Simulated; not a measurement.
Geometry relaxation of CoSi2 (part 3 of 3)

CoSi2 (slab, 24 atoms in the cell); DFT PBE+D3(BJ), scalar-relativistic, plane waves, PAW, no spin polarisation; cutoff 420 eV, 3×3×1 k-mesh, Gaussian smearing of 0.1 eV. The structure derives from an entry of the Crystallography Open Database. The input holds or restrains some coordinates. It belongs to a series of runs on one base structure; here: clean slab, lower planes held.

Geometry of the input (Å; fractional positions):
```
7.5013  0.0000  0.0000
-3.7507  6.4963  0.0000
0.0000  0.0000  20.5936
Si 0.5000  0.5000  0.3885
Si 0.5000  0.0000  0.3885
Si -0.0000  0.5000  0.3885
Si 0.0000  0.0000  0.3885
Co 0.3333  0.1667  0.4256
Co 0.3333  0.6667  0.4256
Co 0.8333  0.1667  0.4256
Co 0.8333  0.6667  0.4256
Si 0.6667  0.3333  0.4628
Si 0.6667  0.8333  0.4628
Si 0.1667  0.3333  0.4628
Si 0.1667  0.8333  0.4628
Si 0.8333  0.6667  0.5372
Si 0.8333  0.1667  0.5372
Si 0.3333  0.6667  0.5372
Si 0.3333  0.1667  0.5372
Co 0.6667  0.3333  0.5744
Co 0.6667  0.8333  0.5744
Co 0.1667  0.3333  0.5744
Co 0.1667  0.8333  0.5744
Si -0.0000  0.5000  0.6115
Si 0.0000  0.0000  0.6115
Si 0.5000  0.5000  0.6115
Si 0.5000  0.0000  0.6115
```

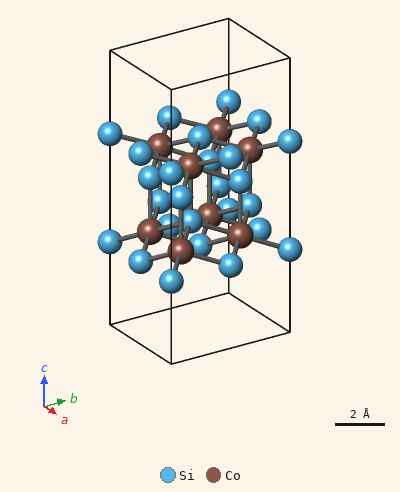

Figure 1. The geometry at step 3 of the log (ball-and-stick view of the cell of the calculation, with the vacuum cut short, seen slightly off an axis).

Output, continued:
```
  k-point 2: bands = ["-94.2216", "-94.2216", "-94.2216", "-94.2215", "-94.1938", "-94.1938", "-94.1938", "-94.1938", "-57.5764", "-57.5764", "-57.5761", "-57.5761", "-57.5761", "-57.5753", "-57.5753", "-57.5753", "-57.5666", "-57.5665", "-57.5663", "-57.5663", "-57.5663", "-57.5655", "-57.5655", "-57.5655", "-57.4624", "-57.4624", "-57.4624", "-57.4623", "-57.3958", "-57.3958", "-57.3958", "-57.3957", "-10.9873", "-10.9873", "-10.9873", "-8.9719", "-8.9719", "-8.9719", "-8.1807", "-8.1807", "-7.5314", "-6.8220", "-6.3620", "-6.3620", "-6.3620", "-5.5174", "-5.5174", "-5.5174", "-4.6611", "-4.6405", "-4.3487", "-4.3487", "-4.3487", "-3.9377", "-3.3095", "-3.3095", "-3.3095", "-3.1262", "-3.1262", "-3.1262", "-2.7062", "-2.6749", "-2.4425", "-2.4425", "-2.4425", "-2.1672", "-2.1672", "-2.1672", "-1.9665", "-1.9665", "-1.9665", "-1.7180", "-1.5054", "-1.4701", "-1.3323", "-1.3323", "-1.3323", "-1.1488", "-1.1488", "-1.1488", "-1.0865", "-0.9109", "-0.9109", "-0.9109", "-0.8990", "-0.8132", "-0.7831", "-0.7831", "-0.7831", "-0.7401", "-0.6023", "-0.6023", "-0.6023", "-0.2122", "-0.2122", "-0.2122", "0.2421", "0.2421", "0.2421", "0.4763", "0.5677", "0.5677", "0.5677", "0.6097", "1.1271", "1.5025", "2.2527", "2.2527", "2.2527", "3.1848", "3.1848", "3.1848", "3.8662", "3.8662", "3.8662", "4.2836", "4.4081", "4.4774", "4.4906", "4.4906", "4.4906", "4.5671", "4.5671", "4.5671"]
--- Relaxed structure (4 steps of the walk, 4 accepted, 0 SCFs on fresh bases) ---
  F+E_penalty+E_count = -51191.86155236 eV   max|allowed force component| = 3.204e-3 eV/Å
  atoms:
    - { symbol: Si, position: [0.49999999999999994, 0.49999999999999994, 0.3884702356] }
    - { symbol: Si, position: [0.49999999999999994, 0.0, 0.3884702356] }
    - { symbol: Si, position: [0.0, 0.49999999999999994, 0.3884702356] }
    - { symbol: Si, position: [0.0, 0.0, 0.3884702356] }
    - { symbol: Co, position: [0.3333333333333333, 0.16666666666666663, 0.42564682369999995] }
    - { symbol: Co, position: [0.3333333333333333, 0.6666666666666665, 0.42564682369999995] }
    - { symbol: Co, position: [0.8333333333333333, 0.16666666666666663, 0.42564682369999995] }
    - { symbol: Co, position: [0.8333333333333334, 0.6666666666666665, 0.42564682369999995] }
    - { symbol: Si, position: [0.6666666666666665, 0.33333333333333337, 0.4628234119] }
    - { symbol: Si, position: [0.6666666666666665, 0.8333333333333333, 0.4628234119] }
    - { symbol: Si, position: [0.16666666666666666, 0.33333333333333337, 0.4628234119] }
    - { symbol: Si, position: [0.16666666666666657, 0.8333333333333333, 0.4628234119] }
    - { symbol: Si, position: [0.8333333333333334, 0.6666666666666665, 0.5355749039453516] }
    - { symbol: Si, position: [0.8333333333333333, 0.16666666666666663, 0.5355749039453516] }
    - { symbol: Si, position: [0.3333333333333333, 0.6666666666666665, 0.5355749039453516] }
    - { symbol: Si, position: [0.3333333333333333, 0.16666666666666663, 0.5355749039453516] }
    - { symbol: Co, position: [0.6666666666666665, 0.33333333333333337, 0.575963294049306] }
    - { symbol: Co, position: [0.6666666666666665, 0.8333333333333333, 0.575963294049306] }
    - { symbol: Co, position: [0.16666666666666666, 0.33333333333333337, 0.575963294049306] }
    - { symbol: Co, position: [0.16666666666666657, 0.8333333333333333, 0.575963294049306] }
    - { symbol: Si, position: [0.0, 0.49999999999999994, 0.6100581670456413] }
    - { symbol: Si, position: [-2.99021780049017e-19, -1.3154122983797483e-31, 0.6100581670456413] }
    - { symbol: Si, position: [0.49999999999999994, 0.49999999999999994, 0.6100581670456413] }
    - { symbol: Si, position: [0.49999999999999994, -8.094464830612663e-32, 0.6100581670456413] }
```

Trajectory as extended XYZ (Å, eV, eV/Å), 4 frames, from step=1 to step=4:
```
24
Lattice="7.5013 0.0000 0.0000 -3.7507 6.4963 0.0000 0.0000 0.0000 20.5936" Properties=species:S:1:pos:R:3:forces:R:3 step=1 energy=-51191.77754
Si    1.8753    3.2482    8.0000    0.0000   0.0000   0.3392
Si    3.7507    0.0000    8.0000    0.0000   0.0000   0.3392
Si   -1.8753    3.2482    8.0000    0.0000   0.0000   0.3392
Si    0.0000    0.0000    8.0000    0.0000   0.0000   0.3392
Co    1.8753    1.0827    8.7656    0.0000   0.0000  -0.6069
Co    0.0000    4.3309    8.7656    0.0000   0.0000  -0.6069
Co    5.6260    1.0827    8.7656    0.0000   0.0000  -0.6069
Co    3.7507    4.3309    8.7656    0.0000   0.0000  -0.6069
Si    3.7507    2.1654    9.5312    0.0000   0.0000   0.3372
Si    1.8753    5.4136    9.5312    0.0000   0.0000   0.3372
Si    0.0000    2.1654    9.5312    0.0000   0.0000   0.3372
Si   -1.8753    5.4136    9.5312    0.0000   0.0000   0.3372
Si    3.7507    4.3309   11.0624    0.0000   0.0000  -0.3371
Si    5.6260    1.0827   11.0624    0.0000   0.0000  -0.3371
Si    0.0000    4.3309   11.0624    0.0000   0.0000  -0.3371
Si    1.8753    1.0827   11.0624    0.0000   0.0000  -0.3371
Co    3.7507    2.1654   11.8280    0.0000   0.0000   0.6069
Co    1.8753    5.4136   11.8280    0.0000   0.0000   0.6069
Co    0.0000    2.1654   11.8280    0.0000   0.0000   0.6069
Co   -1.8753    5.4136   11.8280    0.0000   0.0000   0.6069
Si   -1.8753    3.2482   12.5936    0.0000   0.0000  -0.3392
Si    0.0000    0.0000   12.5936    0.0000   0.0000  -0.3392
Si    1.8753    3.2482   12.5936    0.0000   0.0000  -0.3392
Si    3.7507    0.0000   12.5936    0.0000   0.0000  -0.3392
24
Lattice="7.5013 0.0000 0.0000 -3.7507 6.4963 0.0000 0.0000 0.0000 20.5936" Properties=species:S:1:pos:R:3:forces:R:3 step=2 energy=-51191.83631
Si    1.8753    3.2482    8.0000    0.0000   0.0000   0.3224
Si    3.7507    0.0000    8.0000    0.0000   0.0000   0.3224
Si   -1.8753    3.2482    8.0000    0.0000   0.0000   0.3224
Si    0.0000    0.0000    8.0000    0.0000   0.0000   0.3224
Co    1.8753    1.0827    8.7656    0.0000   0.0000  -0.6367
Co    0.0000    4.3309    8.7656    0.0000   0.0000  -0.6367
Co    5.6260    1.0827    8.7656    0.0000   0.0000  -0.6367
Co    3.7507    4.3309    8.7656    0.0000   0.0000  -0.6367
Si    3.7507    2.1654    9.5312    0.0000   0.0000   0.3430
Si    1.8753    5.4136    9.5312    0.0000   0.0000   0.3430
Si    0.0000    2.1654    9.5312    0.0000   0.0000   0.3430
Si   -1.8753    5.4136    9.5312    0.0000   0.0000   0.3430
Si    3.7507    4.3309   11.0500    0.0000   0.0000  -0.2329
Si    5.6260    1.0827   11.0500    0.0000   0.0000  -0.2329
Si    0.0000    4.3309   11.0500    0.0000   0.0000  -0.2329
Si    1.8753    1.0827   11.0500    0.0000   0.0000  -0.2329
Co    3.7507    2.1654   11.8385    0.0000   0.0000   0.3262
Co    1.8753    5.4136   11.8385    0.0000   0.0000   0.3262
Co    0.0000    2.1654   11.8385    0.0000   0.0000   0.3262
Co   -1.8753    5.4136   11.8385    0.0000   0.0000   0.3262
Si   -1.8753    3.2482   12.5668    0.0000   0.0000  -0.1226
Si    0.0000    0.0000   12.5668    0.0000   0.0000  -0.1226
Si    1.8753    3.2482   12.5668    0.0000   0.0000  -0.1226
Si    3.7507    0.0000   12.5668    0.0000   0.0000  -0.1226
24
Lattice="7.5013 0.0000 0.0000 -3.7507 6.4963 0.0000 0.0000 0.0000 20.5936" Properties=species:S:1:pos:R:3:forces:R:3 step=3 energy=-51191.85989
Si    1.8753    3.2482    8.0000    0.0000   0.0000   0.3047
Si    3.7507    0.0000    8.0000    0.0000   0.0000   0.3047
Si   -1.8753    3.2482    8.0000    0.0000   0.0000   0.3047
Si    0.0000    0.0000    8.0000    0.0000   0.0000   0.3047
Co    1.8753    1.0827    8.7656    0.0000   0.0000  -0.6717
Co    0.0000    4.3309    8.7656    0.0000   0.0000  -0.6717
Co    5.6260    1.0827    8.7656    0.0000   0.0000  -0.6717
Co    3.7507    4.3309    8.7656    0.0000   0.0000  -0.6717
Si    3.7507    2.1654    9.5312    0.0000   0.0000   0.3752
Si    1.8753    5.4136    9.5312    0.0000   0.0000   0.3752
Si    0.0000    2.1654    9.5312    0.0000   0.0000   0.3752
Si   -1.8753    5.4136    9.5312    0.0000   0.0000   0.3752
Si    3.7507    4.3309   11.0344    0.0000   0.0000  -0.0664
Si    5.6260    1.0827   11.0344    0.0000   0.0000  -0.0664
Si    0.0000    4.3309   11.0344    0.0000   0.0000  -0.0664
Si    1.8753    1.0827   11.0344    0.0000   0.0000  -0.0664
Co    3.7507    2.1654   11.8573    0.0000   0.0000   0.0027
Co    1.8753    5.4136   11.8573    0.0000   0.0000   0.0027
Co    0.0000    2.1654   11.8573    0.0000   0.0000   0.0027
Co   -1.8753    5.4136   11.8573    0.0000   0.0000   0.0027
Si   -1.8753    3.2482   12.5546    0.0000   0.0000   0.0549
Si    0.0000    0.0000   12.5546    0.0000   0.0000   0.0549
Si    1.8753    3.2482   12.5546    0.0000   0.0000   0.0549
Si    3.7507    0.0000   12.5546    0.0000   0.0000   0.0549
24
Lattice="7.5013 0.0000 0.0000 -3.7507 6.4963 0.0000 0.0000 0.0000 20.5936" Properties=species:S:1:pos:R:3:forces:R:3 step=4 energy=-51191.86155
Si    1.8753    3.2482    8.0000    0.0000   0.0000   0.3013
Si    3.7507    0.0000    8.0000    0.0000   0.0000   0.3013
Si   -1.8753    3.2482    8.0000    0.0000   0.0000   0.3013
Si    0.0000    0.0000    8.0000    0.0000   0.0000   0.3013
Co    1.8753    1.0827    8.7656    0.0000   0.0000  -0.6806
Co    0.0000    4.3309    8.7656    0.0000   0.0000  -0.6806
Co    5.6260    1.0827    8.7656    0.0000   0.0000  -0.6806
Co    3.7507    4.3309    8.7656    0.0000   0.0000  -0.6806
Si    3.7507    2.1654    9.5312    0.0000   0.0000   0.3763
Si    1.8753    5.4136    9.5312    0.0000   0.0000   0.3763
Si    0.0000    2.1654    9.5312    0.0000   0.0000   0.3763
Si   -1.8753    5.4136    9.5312    0.0000   0.0000   0.3763
Si    3.7507    4.3309   11.0294    0.0000   0.0000   0.0014
Si    5.6260    1.0827   11.0294    0.0000   0.0000   0.0014
Si    0.0000    4.3309   11.0294    0.0000   0.0000   0.0014
Si    1.8753    1.0827   11.0294    0.0000   0.0000   0.0014
Co    3.7507    2.1654   11.8612    0.0000   0.0000  -0.0017
Co    1.8753    5.4136   11.8612    0.0000   0.0000  -0.0017
Co    0.0000    2.1654   11.8612    0.0000   0.0000  -0.0017
Co   -1.8753    5.4136   11.8612    0.0000   0.0000  -0.0017
Si   -1.8753    3.2482   12.5633    0.0000   0.0000   0.0032
Si    0.0000    0.0000   12.5633    0.0000   0.0000   0.0032
Si    1.8753    3.2482   12.5633    0.0000   0.0000   0.0032
Si    3.7507    0.0000   12.5633    0.0000   0.0000   0.0032
```

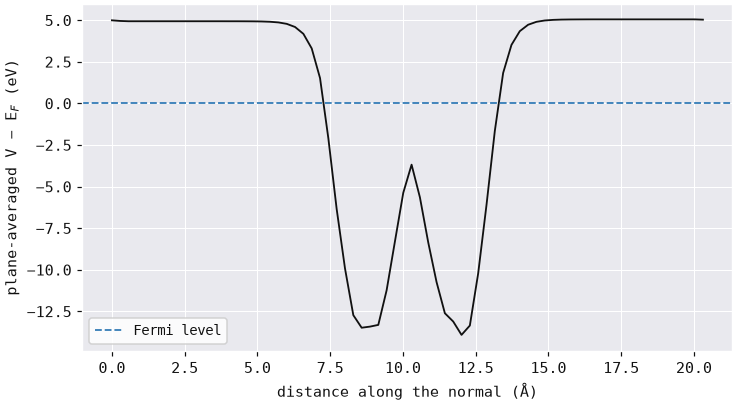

Figure 2. Plane average of the electrostatic potential energy of an electron across the cell, from the Fermi level. The vacuum level lies 5.05 eV above the Fermi level on the upper side and 4.94 eV on the lower.

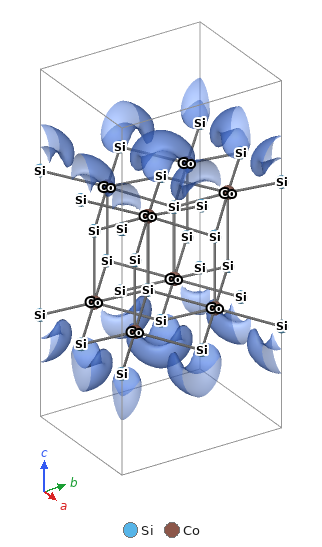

Figure 3. Isosurface of the electron localisation function at 0.8 (blue), seen slightly off an axis. Only the valence region is drawn (cores and ρ < 0.01 e/Å³ removed). Sticks mark near contacts. Counts are for one cell; the picture repeats the cell along the surface.  Values along some short contacts: Co–Si (2.26 Å): the ELF peaks at about 0.75 between the atoms. Co–Si (2.32 Å): the ELF is about 0.50 at the midpoint. The fields are those of the smooth PAW valence density.

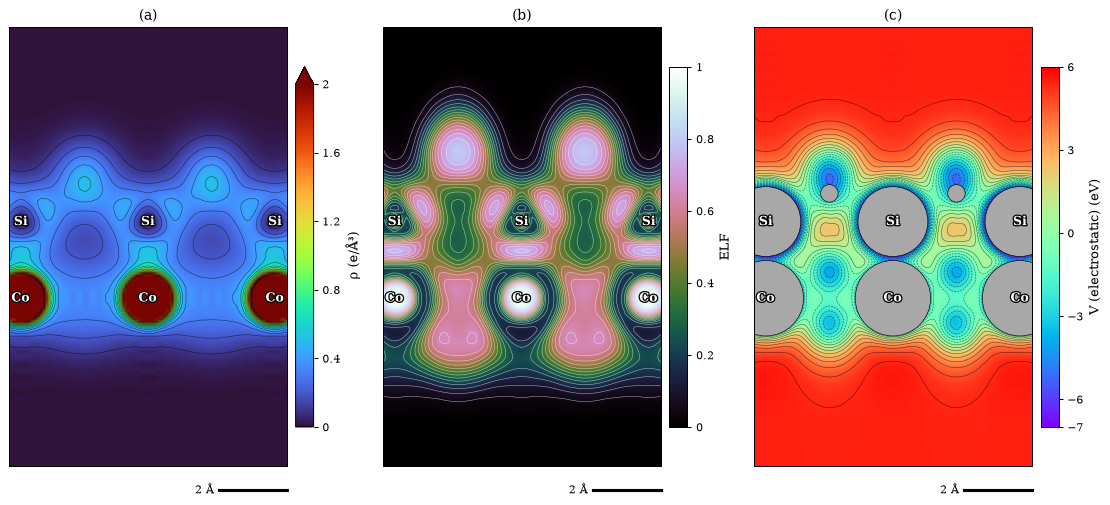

Figure 4. (a) valence pseudo-density; (b) electron localisation function; (c) electrostatic potential (local pseudopotential plus Hartree) felt by an electron on the (100) plane of the calculation cell, a cut from vacuum to vacuum. Grey discs, where drawn, cover atomic cores. Atoms in the plane: Co and Si. Co–Si (2.26 Å): ρ is about 0.57 e/Å³ halfway; the ELF peaks at about 0.75 between the atoms. The density dies away to nearly zero in the vacuum. The strong features right at Co lie inside the PAW spheres (semicore, d or f shells) and say nothing about bonding.

Timing: a run of the PBE+D3(BJ) relaxation behind this (24 atoms in its input) took 24 s on 8 threads of Intel Xeon Platinum 8259CL (Skylake/Cascade Lake), with a peak memory of 2 GiB. Launch command: `dft run input.yaml --threads 8 --pin off --max-ram 20480MiB --backend cpu --events-out ev --progress --plain --runs-dir out`. The host was shared, and the program was a development build.
